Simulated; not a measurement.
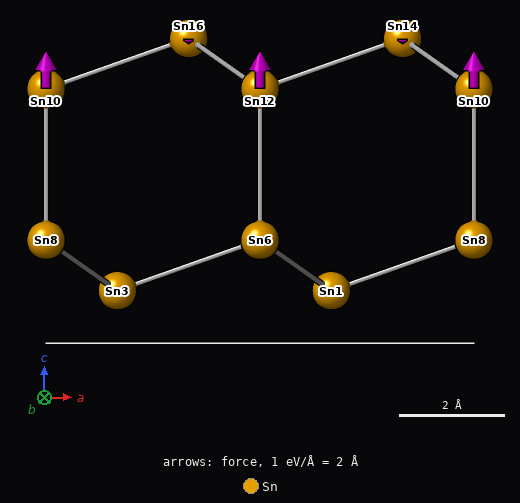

Starting geometry of a slab of composition Sn (cut from the Fd-3m phase) with the computed forces as purple arrows. A ball-and-stick model of the cell of the calculation, outlined in the plane, without the vacuum, seen along the b axis.

Case: clean slab, lower planes held. The slab is the (1 1 1) face of Sn. 8 atoms are held fixed.

Method: DFT PBE, scalar-relativistic, plane waves, PAW. Settings: plane-wave cutoff 420 eV; k-point mesh 3 × 3 × 1; occupations gaussian; smearing width 0.1 eV; no spin polarisation; dipole correction; atoms relaxed in a fixed cell; force threshold 0.03 eV/Å; at most 70 steps.

Question: What follows when this structure is relaxed?

Answer: It isn't relaxed: the largest force vector, on Sn atoms, is 0.38 eV/Å. The final displacements follow the starting forces only in part (cosine between the two patterns 0.77). Over 2 geometry steps the energy falls by 68.2 meV per cell of the calculation. Largest force component left free by the constraints: 0.38 eV/Å at the start, 0.016 eV/Å at the end. The largest moves, 0.11 Å, are those of Sn atoms. The cell doesn't change. Near-neighbour distances that change, for instance: Sn–Sn 2.882 → 2.993 Å, Sn–Sn 2.882 → 2.867 Å. Cost: 73 s on 4 threads of Arm Neoverse V1, on a shared host, peak memory 2.8 GiB.
